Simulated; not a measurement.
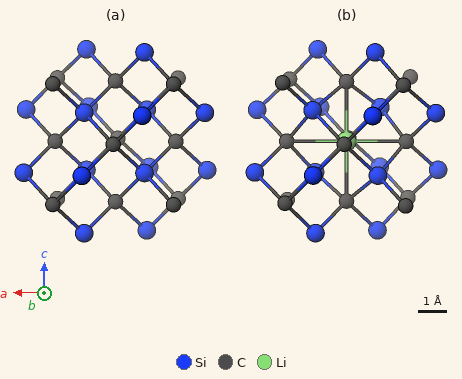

Left: perfect SiC. Right: the same region with one point defect, after relaxing the atoms in a supercell of 32 sites. Style: ball-and-stick. Shown: the atoms within 3.8 Å of one point, from a free direction.

These are results of DFT PBE, scalar-relativistic, plane waves, PAW, not measurements. (plane-wave cutoff 420 eV; k-point mesh 4 × 4 × 4; occupations gaussian; smearing width 0.01 eV; mesh shifted by (0.5, 0.5, 0.5); collinear spin) The cell is small and the k-mesh coarse, so the numbers are rough. The axes drawn are those of the host's conventional cell.

Q: What kind of defect was made?

A: An extra lithium atom is put between the host's atoms (an interstitial).

The charge state of the cell is 0.

Q: What does the relaxation do around it?

A: The Li atom starts with 4 Si at 1.90 Å, 6 C at 2.19 Å around its place and ends with 4 Si at 2.05 Å, 6 C at 2.17 Å. Of the host's atoms, a silicon atom moves furthest from its site, by 0.15 Å. Relaxing the atoms from the host's sites lowers the energy by 1.63 eV. At a tolerance of 0.02 Å the relaxed supercell has space group I-43m.

Wall times, where recorded: PBE single point (32 atoms), 7.3 s on 4 threads of Arm Neoverse V1; PBE relaxation (33 atoms), 29 s on 4 threads of AMD EPYC 9R45 (Zen 5). This isn't a like-for-like benchmark. The machines were shared, and the program was a development build.
